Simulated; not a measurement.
System: Na, space group Im-3m (No. 229).

Starting cell:
```
Na
1.0
    -2.09491    2.09491    2.09491
     2.09491   -2.09491    2.09491
     2.09491    2.09491   -2.09491
Na
1
Direct
  0.00000 0.00000 0.00000
```

One of the inputs:
```
crystal:
  lattice:
    - [-2.0737500242, 2.0737500242, 2.0737500242]
    - [2.0737500242, -2.0737500242, 2.0737500242]
    - [2.0737500242, 2.0737500242, -2.0737500242]
  atoms:
    - { symbol: Na, position: [0.0, 0.0, 0.0] }
basis:
  ecutwfc: 420
kpoints:
  mp_grid: { grid: [14, 14, 14] }
hamiltonian:
  xc: pbe
scf:
  occupations: { method: gaussian, width: 0.1 }
output:
  forces: true
  stress: true
  eigenvalues: true
```

Command:
```bash
dft run input.yaml --threads 1 --pin off --max-ram 2560MiB --backend cpu --events-out ev --progress --plain --runs-dir out
```

Method: third-order Birch-Murnaghan fit to density functional energies at scaled volumes of the given relaxed cell, shape and atoms relaxed at each volume (as far as symmetry leaves them free); energies count from the fitted minimum; plane waves with PAW datasets, Γ-centred k mesh. Level: PBE, no spin polarisation.

wave cutoff 420 eV; k mesh 14×14×14; occupations Gaussian; smearing width 0.1 eV.

Predict the energy above the minimum and pressure against volume. The volume takes the values 32.362, 33.466, 34.569, 35.672, 36.775, 37.879, 38.982, 40.453 Å³/atom.

A third-order Birch–Murnaghan fit gives V0 = 36.95 Å³/atom, B0 = 7.78 GPa and B′ = 3.7. The energy above the minimum is 17.0 meV/atom at volume 32.362 Å³/atom and 7.0 meV/atom at 40.453 Å³/atom; the lowest computed point is at volume 36.775 Å³/atom (0.0 meV/atom), and no other minimum shows. The pressure falls from 1.32 GPa at volume 32.362 Å³/atom to −0.59 GPa at 40.453 Å³/atom, and changes sign near 37.0 Å³/atom. The solid is metallic at every point.

```tsv
volume (Å³/atom)	energy above the minimum (meV/atom)	pressure (GPa)
32.362	17.0	1.32
33.466	9.3	0.93
34.569	4.1	0.59
35.672	1.1	0.29
36.775	0.0	0.04
37.879	0.5	-0.18
38.982	2.5	-0.38
40.453	7.0	-0.59
```

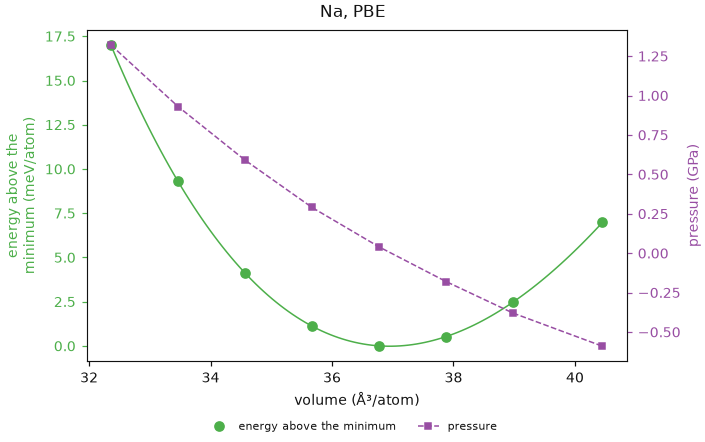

Wall times, where recorded: PBE single point (7 runs), 1.5 to 2.7 s each; PBE cell relaxation, 8.8 s. They ran on one thread of Arm Neoverse V1. The times give a sense of scale, and aren't a controlled comparison. The hosts were shared, so the times are rough. The program was a development build.
